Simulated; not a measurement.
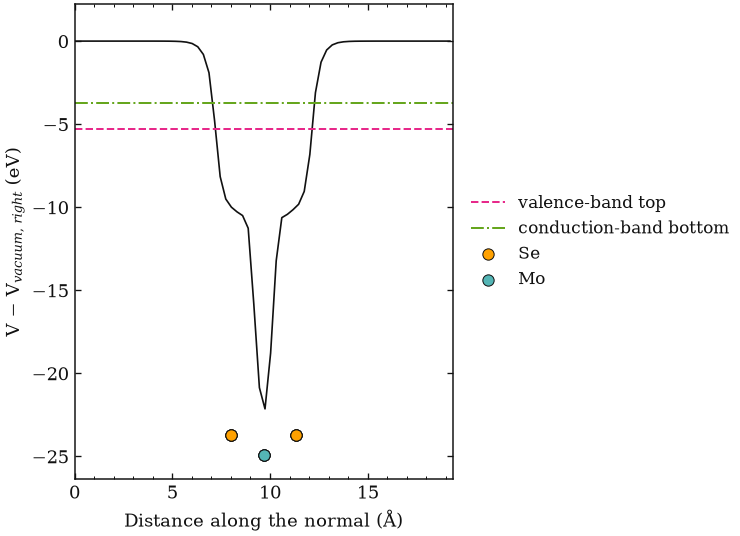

Plane-averaged electrostatic potential energy of an electron across the slab; circles at the bottom mark the heights of the atoms (positions after relaxation).

Calculation on a (001) slab cut from MoSe2 (R3m), ended by Se planes, 12 atoms in the cell; a = 6.57 Å, b = 6.57 Å, c = 19.34 Å, α = 90.00°, β = 90.00°, γ = 120.00°.

DFT PBE+D3(BJ), scalar-relativistic, plane waves, PAW, no spin polarisation, 3×3×1 k mesh, 420 eV cutoff, Gaussian smearing of 0.05 eV.

What are the ionisation potential and the electron affinity of the slab?

Answer. From the vacuum level at the right face the ionisation potential is 5.28 eV and the electron affinity 3.72 eV; the left face gives the same. The slab's gap, their difference before rounding, is 1.55 eV. The two vacuum levels agree, so the slab has no net dipole along its normal.

How thick are slab and vacuum?

Answer. The outermost atoms are 3.4 Å apart, which leaves 16.0 Å of vacuum in a cell 19.3 Å high.

Timing: a run of the PBE+D3(BJ) relaxation behind this (12 atoms in its input) took 35 s of wall time on 4 threads of Arm Neoverse V1, with a peak memory of 1.3 GiB. The host was shared with other jobs. The program was a development build.
